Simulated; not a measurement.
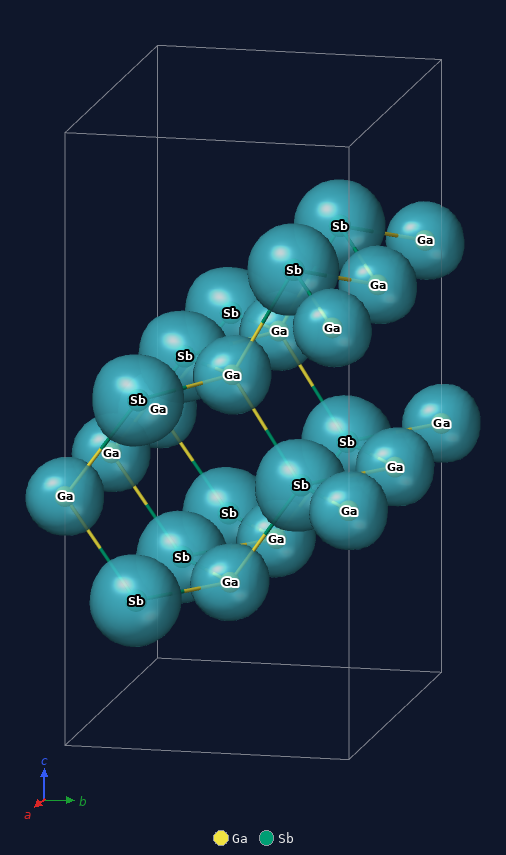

Figure 1: GaSb (slab). Isosurface of the valence pseudo-density at 0.6 e/Å³ (cyan), seen slightly off an axis. Sticks mark near contacts.

Not relaxed (largest force component 1.2 eV/Å).

The calculation used DFT PBE+D3(BJ), scalar-relativistic, plane waves, PAW.

In a PAW calculation such maps are meaningful between the atoms, not at the nuclei.

Question: Which contacts does the surface bridge?

Answer: At this value the density breaks into separate islands; it holds about 75 % of the electrons treated as valence (semicore included). It bridges none of the near contacts. It is pinched off along the sampled Ga–Sb (2.62 Å), Ga–Sb (2.67 Å) and Ga–Sb (2.75 Å) contacts. On the grid the lowest density along these lines, outside the cores, is 0.42 e/Å³ (Ga–Sb, 2.62 Å), 0.38 e/Å³ (Ga–Sb, 2.67 Å) and 0.34 e/Å³ (Ga–Sb, 2.75 Å).

Question: Does the calculation give a band gap?

Answer: It is gapped, with a Kohn–Sham gap of 0.31 eV on the k-point mesh, an upper bound to the gap of this method.

The PBE+D3(BJ) single point behind this (16 atoms in its input) needed 18 s of wall time on 4 threads of Intel Xeon Platinum 8375C (Ice Lake), with a peak memory of 3.1 GiB. The host was shared, and the program was a development build.
